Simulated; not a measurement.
A series of calculations on InCu$_{2}$

Part 1: Relaxation

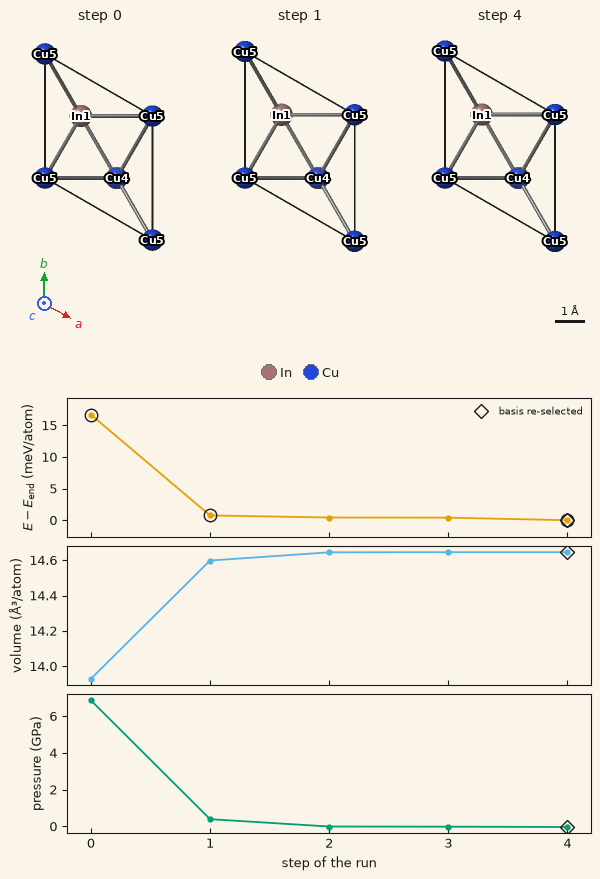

Frames of a relaxation of solid InCu₂ (set up in P6_3/mmc), marked on the history of the run. Style: ball-and-stick. Shown: the cell of the calculation, along the c axis.

Theory: DFT PBEsol, scalar-relativistic, plane waves, PAW. Settings: plane-wave cutoff 420 eV; k-point mesh 12 × 12 × 8; occupations gaussian; smearing width 0.1 eV; no spin polarisation; cell and atoms relaxed; force threshold 0.005 eV/Å; at most 80 steps.

**What happens along the run?**

The energy falls by 16.7 meV per atom in 3 accepted moves (4 points after the start). All forces vanish by symmetry, so only the cell relaxes. The pressure goes from 6.86 to −0.03 GPa. At 1 point the geometry stayed and the basis and grid were re-selected for the new cell (energy shift of 0.4 meV per atom at most each time). The atoms keep their places relative to the cell (all moves are under 0.005 Å). Cell: a = b 4.294 → 4.393 Å (+2.3 %), c 5.233 → 5.257 Å (+0.5 %). Volume +5.1 %. Near-neighbour distances that change, for instance: Cu–In 2.479 → 2.537 Å, Cu–Cu 2.803 → 2.857 Å, Cu–In 2.803 → 2.857 Å, Cu–In 2.616 → 2.628 Å. The space group stays P6_3/mmc (No. 194). Cost: 2.2 min on 1 thread of Arm Neoverse V2 (shared host), peak memory 0.63 GiB. Energy changes below include the shifts from bases selected anew. From step 0 to 1: volume +4.8 %, energy −15.9 meV per atom. From step 1 to 4: volume +0.3 %, energy −0.8 meV per atom.

Part 2: Relaxation

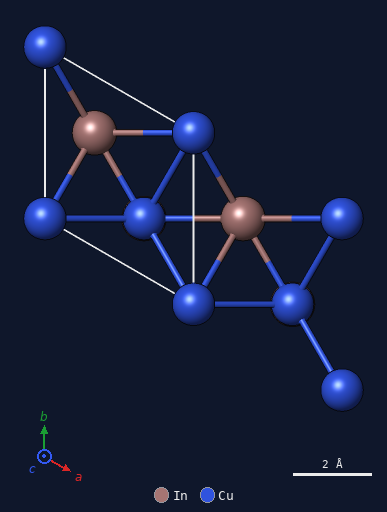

Crystalline InCu2 (set up in P6_3/mmc), before the relaxation. Style: ball-and-stick. Shown: the cell of the calculation, repeated 2 × 1 × 1 with one cell outlined, along the c axis.

Case: uniaxial strain along c of -4.5 %; a, b and atoms relaxed.

Level of theory: DFT PBEsol, scalar-relativistic, plane waves, PAW.

The input:
```yaml
crystal:
  lattice:
    - [4.4428313997, 0.0, 0.0]
    - [-2.2214156999, 3.8476048569, 0.0]
    - [0.0, 0.0, 5.0201391632]
  atoms:
    - { symbol: In, position: [0.3333333333, 0.6666666667, 0.75] }
    - { symbol: In, position: [0.6666666667, 0.3333333333, 0.25] }
    - { symbol: Cu, position: [0.3333333335, 0.6666666665, 0.25] }
    - { symbol: Cu, position: [0.6666666665, 0.3333333335, 0.75] }
    - { symbol: Cu, position: [0.0, 0.0, 0.0] }
    - { symbol: Cu, position: [0.0, 0.0, 0.5] }
basis:
  ecutwfc: 420
kpoints:
  mp_grid: { grid: [12, 12, 8] }
hamiltonian:
  xc: pbesol
scf:
  occupations: { method: gaussian, width: 0.1 }
output:
  forces: true
  stress: true
  eigenvalues: true
relax:
  adjacent_minimum: "off"
  f_tol: 0.008
  max_steps: 40
  cell: { stress_tol: 0.015, fix: [c, angles] }
```

Launched with:
```bash
dft run input.yaml --threads 1 --pin off --max-ram 2560MiB --backend cpu --events-out ev --progress --plain --runs-dir out
```

Q: Predict the outcome.

A: The atoms keep their places relative to the cell (all moves are under 0.005 Å). The volume changes by −1.1 %, with a = b 4.443 → 4.419 Å (−0.5 %), c unchanged at 5.020 Å. Among the contacts that change: In1–Cu4 2.565 → 2.551 Å, Cu3–Cu5 2.856 → 2.843 Å, In1–Cu5 2.856 → 2.843 Å. The space group stays P6_3/mmc (No. 194). After 2 accepted moves (3 points after the start) the energy has fallen by 0.8 meV per atom. All forces vanish by symmetry, so only the cell relaxes. Pressure: 3.64 GPa at the start and 4.99 GPa at the end. At 1 point the geometry stayed and the basis and grid were re-selected for the new cell (energy shift of 0.1 meV per atom at most each time). Cost: 4.1 min on 1 thread of Arm Neoverse V2 (shared host), peak memory 0.98 GiB.

History of the run:

| step | E − E(0), meV/atom | pressure, GPa | volume, Å³/atom | note |
| --- | --- | --- | --- | --- |
| 0 | 0.00 | 3.64 | 14.303 |  |
| 1 | -0.93 | 5.05 | 14.143 |  |
| 2 | -0.93 | 4.99 | 14.150 |  |
| 3 | -0.83 | 4.99 | 14.150 | same geometry, new basis |

Part 3: Series

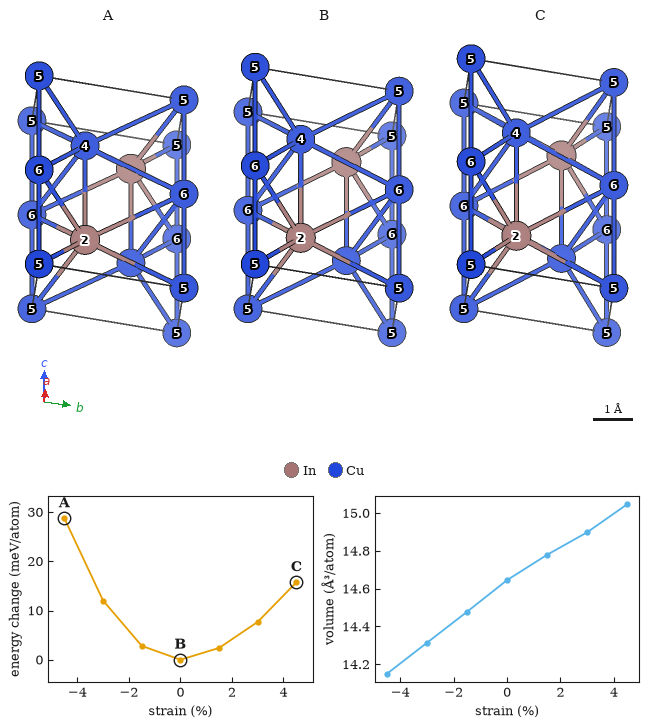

Members of a series of calculations on crystalline InCu2 (set up in P6_3/mmc), marked on the first curve. Style: ball-and-stick. Shown: the cell of the calculation, from a free direction.

Method: DFT PBEsol, scalar-relativistic, plane waves, PAW. Set-up: plane-wave cutoff 420 eV; k-point mesh 12 × 12 × 8; occupations gaussian; smearing width 0.1 eV; no spin polarisation.

**Which kind of strain is it, and how does the structure respond?**

Uniaxial strain along c; a, b and atoms relaxed. A (strain −4.5 %): energy change 28.7 meV/atom, volume 14.15 Å³ per atom. B (strain 0.0 %): energy change 0.0 meV/atom, volume 14.65 Å³ per atom. C (strain 4.5 %): energy change 15.7 meV/atom, volume 15.05 Å³ per atom. The rest compares A with C. The volume changes by +6.3 %, with a = b 4.419 → 4.356 Å (−1.4 %), c 5.020 → 5.493 Å (+9.4 %). Among the bonded contacts that change: Cu–In 2.510 → 2.747 Å, Cu–Cu 2.510 → 2.747 Å, Cu–In 2.551 → 2.515 Å.
